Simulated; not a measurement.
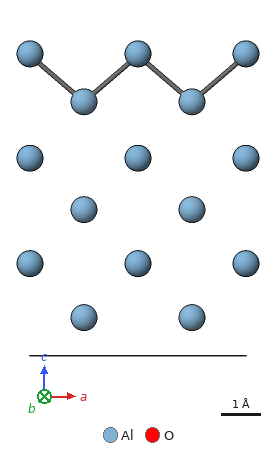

This is the input geometry for a constrained relaxation of a slab of composition Al6O (cut from the Fm-3m phase). Style: ball-and-stick. Shown: the 2 × 2 repeat of the cell, outlined in the plane, without the vacuum, along the b axis.

Case: O put at a bridge Al-Al site. The slab is the (1 1 0) face of Al with O on it. 3 atoms are held fixed.

The calculation used an electronic-structure code, DFT PBEsol, scalar-relativistic, plane waves, PAW.

Input file:
```yaml
crystal:
  lattice:
    - [2.8394270062, 0.0, 0.0]
    - [0.0, 4.0155561815, 0.0]
    - [0.0, 0.0, 26.0985675155]
  atoms:
    - { symbol: Al, position: [0.5, 0.5, 0.3256883733] }
    - { symbol: Al, position: [0.0, 0.0, 0.3800865123] }
    - { symbol: Al, position: [0.5, 0.5, 0.4344846513] }
    - { symbol: Al, position: [0.0, 0.0, 0.4863154555] }
    - { symbol: Al, position: [0.5, 0.5, 0.5431153486] }
    - { symbol: Al, position: [0.0, 0.0, 0.5914115929] }
    - { symbol: O, position: [0.0, 0.5, 0.5898789418] }
basis:
  ecutwfc: 420
kpoints:
  mp_grid: { grid: [10, 7, 1] }
hamiltonian:
  xc: pbesol
scf:
  occupations: { method: gaussian, width: 0.1 }
output:
  forces: true
  eigenvalues: true
  write_density: true
  write_potential: true
  elf: true
  volumetric_format: npy
relax:
  adjacent_minimum: "off"
  f_tol: 0.03
  max_steps: 70
  constraints: [{ sites: [0, 1, 2] }]
efield:
  axis: 3
  dipole_correction: true
  ramp_width: 0.04
```

Command:
```bash
dft run input.yaml --threads 1 --pin off --max-ram 2560MiB --backend cpu --events-out ev --progress --plain --runs-dir out
```

Where does the constrained relaxation end?

Answer. Over 5 accepted moves (6 points after the start) the energy falls by 0.159 eV per cell of the calculation. Largest force component left free by the constraints: 0.77 eV/Å at the start, 0.0079 eV/Å at the end. 1 step only repeated the SCF at the same geometry. Al6 moves most: 0.51 Å along the normal (+c). By element the largest moves are Al 0.51 Å, O 0.06 Å. The cell doesn't change. Some distances before and after: Al6–O7 2.008 → 2.069 Å. Among the angles between lasting bonds that change: O7–Al6–O7 177.7° → 152.1°, Al6–O7–Al6 177.7° → 152.1°, Al5–O7–Al6 90.7° → 99.1°. The run took 57 s on 1 thread of Intel(R) Xeon(R) 6975P-C (Granite Rapids) (shared host), peak memory 0.54 GiB.

Step by step:

| step | E − E(0), meV/atom | largest force component, eV/Å | note |
| --- | --- | --- | --- |
| 0 | 0.00 | 0.7657 |  |
| 1 | -10.13 | 0.5167 |  |
| 2 | -19.67 | 0.2276 |  |
| 3 | -21.95 | 0.2654 |  |
| 4 | -22.66 | 0.0909 |  |
| 5 | -22.72 | 0.0078 |  |
| 6 | -22.72 | 0.0079 | same geometry, SCF repeated |

The end point in the same view:

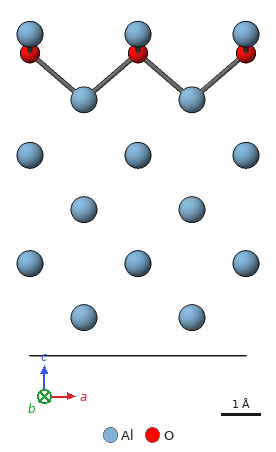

Limits of the set-up: the periodic images lie only 2.8 Å apart, so the values are limited by the cell's size.
